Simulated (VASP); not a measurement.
System: Ga$_{2}$O$_{3}$, space group C2/m, 10 atoms in the primitive cell.

```xyz
10
Lattice="6.1372 -1.5246 0.0078 6.1372 1.5246 0.0078 -1.3857 0.0000 5.6440" Properties=species:S:1:pos:R:3 pbc="T T T"
Ga    0.0083    0.0000    4.4893
Ga   10.8804    0.0000    1.1702
Ga    7.6500    0.0000    1.7833
Ga    3.2387    0.0000    3.8761
O     1.8764    0.0000    0.6195
O     9.0123    0.0000    5.0400
O     1.3461    0.0000    3.1793
O     9.5426    0.0000    2.4802
O     5.7363    0.0000    1.4526
O     5.1525    0.0000    4.2069
```

Level of theory: PBEsol, VASP PAW PBE potentials, release 64 (Ga_d, O), no spin polarisation, no spin-orbit coupling, 10×10×6 k mesh, 520 eV cutoff; code VASP 6.6.1.

What does the calculation give for the electronic structure?

There is a gap; over the k points computed it is 2.22 eV. Within the window shown, the tallest peak of the filled states lies 0.9 eV under the valence-band top, at about 9.5 states per eV and cell.

The PAW data sets were made with another functional. LDA, GGA and most meta-GGA functionals understate gaps. The cell was derived from a database entry in an earlier step, so it needn't be the measured one.

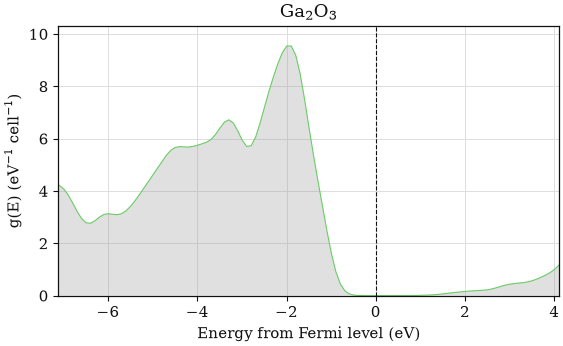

Density of states. Energies are counted from the Fermi level, put mid-gap where there is a gap. The DOS curve is built from the levels of the k mesh with Gaussians 0.55 eV wide, which also blur the band edges; ripples of that width can come from the mesh.

Timing: the PBEsol band structure behind this (10 atoms in its input) needed 12 min of wall time on 4 MPI ranks of Intel Xeon Platinum 8259CL (Skylake/Cascade Lake). Launch command: `mpirun -np 4 vasp_std > vasp.out`. The host was shared, so the time is rough.
